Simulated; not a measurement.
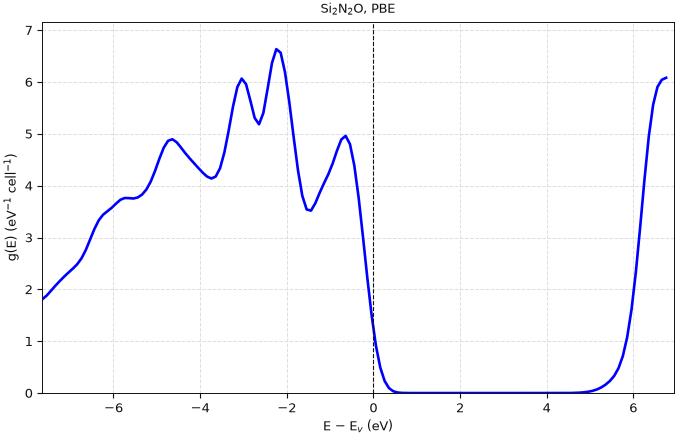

Density of states. Energies are counted from the top of the valence band. The DOS curve is built from the levels of the k mesh with Gaussians 0.55 eV wide, which also blur the band edges; ripples of that width can come from the mesh.

Calculation on Si2N2O, space group Cmc2_1 (No. 36), 10 atoms in the primitive cell, relaxed with r2SCAN; a = 5.23 Å, b = 5.23 Å, c = 4.86 Å, α = 90.00°, β = 90.00°, γ = 63.51°.

PBE, built-in PAW set, no spin polarisation, no spin-orbit coupling, 6×6×6 k mesh, 420 eV cutoff, Fermi-Dirac smearing of 0.02 eV.

Question: Is there a gap at the Fermi level, and how wide?

Answer: There is a gap; over the k points computed it is 5.11 eV (direct to within 0.02 eV).

LDA, GGA and most meta-GGA functionals understate gaps. The cell is at 5 GPa in this functional. The cell comes from a database of computed structures, and whether it is the stable form of this composition wasn't checked.

Time and hardware: the PBE band structure behind this (10 atoms in its input) took 3.3 s on 4 threads of AMD EPYC 9B45 (Zen 5), with a peak memory of 0.55 GiB. The host was shared, and the program was a development build.
